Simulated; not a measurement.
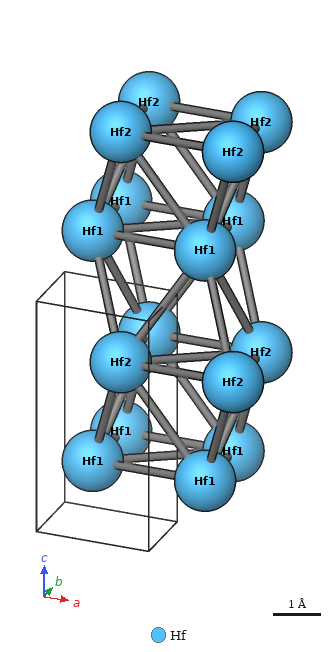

Reference structure: crystalline Hf (set up in P6_3/mmc). The picture is a ball-and-stick view of the cell of the calculation, repeated 2 × 2 × 2 with one cell outlined, seen slightly off an axis.

Theory: DFT PBE, scalar-relativistic, plane waves, PAW. Settings: plane-wave cutoff 420 eV; k-point mesh 15 × 15 × 8; occupations gaussian; smearing width 0.1 eV; no spin polarisation.

The variant: Every hafnium atom is replaced by tin, which gives Sn. Cell and atoms are relaxed again (to zero pressure within 0.1 GPa, forces under 0.01 eV/Å).

What does the calculation give for the changed structure?

Answer. The volume per atom goes from 22.54 to 27.78 Å³. The volume changes by +23.2 %, with a = b 3.205 → 3.364 Å (+4.9 %), c 5.067 → 5.670 Å (+11.9 %). The space group stays P6_3/mmc (No. 194).

Drawn alike, the variant:

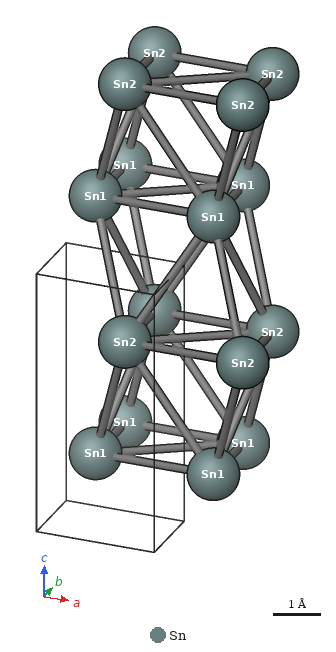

Timing: of two of the runs behind this (PBE cell relaxation; inputs of 2 atoms), the shorter took 26 s of wall time and the longer 45 s, on one thread of Intel Xeon 6975P-C (Granite Rapids), where recorded. Some hosts were shared with other jobs. The program was a development build.
